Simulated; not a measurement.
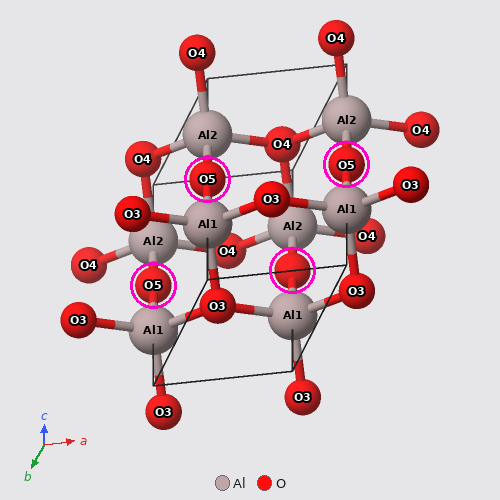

The system is Al2O3 (P-3m1, No. 164; 5 atoms in the cell); the picture shows the reference structure. Atom O5 is moved over a plane while all other atoms and the cell stay fixed (its periodic images move with it) (x along [1 0 0], y along [1 2 0], z along [0 0 1] of the conventional cell). First axis: shift of O5 along x. Second axis: shift of O5 along z. The grid has 5 × 5 points; 9 points were computed and 16 follow by symmetry. All energies are given in eV per cell relative to the lowest grid point. The reference cell is the one listed in the database, not relaxed at this level. The calculation used an electronic-structure code, DFT LDA, scalar-relativistic, plane waves, PAW. Settings: cutoff 420 eV, k-mesh 12×12×4 in the order of the run's cell vectors, gaussian smearing 0.05 eV, no spin polarisation.

Its coordinates:

```yaml
crystal:
  lattice:
    - [3.01748, 0.00000, 0.00000]
    - [-1.50874, 2.61322, 0.00000]
    - [0.00000, 0.00000, 7.57464]
  atoms:
    - { symbol: Al, position: [0.00000, 0.00000, 0.27795] }
    - { symbol: Al, position: [0.00000, 0.00000, 0.72205] }
    - { symbol: O, position: [0.33333, 0.66667, 0.19945] }
    - { symbol: O, position: [0.66667, 0.33333, 0.80055] }
    - { symbol: O, position: [0.00000, 0.00000, 0.50000] }
```

Range: shift of O5 along x from −0.6 to 0.6 Å; shift of O5 along z from −0.6 to 0.6 Å.

> What landscape does the calculation give?

The lowest grid point is at shift of O5 along x = 0.0 Å, shift of O5 along z = 0.0 Å. The highest grid point, shift of O5 along x = 0.0 Å, shift of O5 along z = −0.6 Å, lies 20.3 eV above the lowest.

```csv
"shift of O5 along z ↓, shift of O5 along x →",−0.6,−0.3,0.0,0.3,0.6
0.6,9.9,16.7,20.3,16.7,9.9
0.3,2.0,2.6,3.0,2.6,2.0
0.0,0.3,0.1,0.0,0.1,0.3
−0.3,2.0,2.6,3.0,2.6,2.0
−0.6,9.9,16.7,20.3,16.7,9.9
```

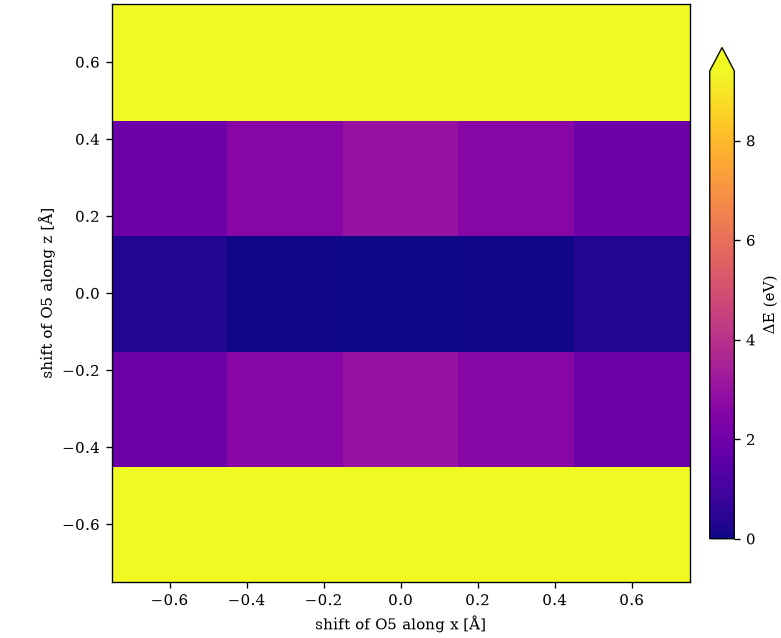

The picture shows one coloured cell a grid point, one colour for all values above the top of the scale.
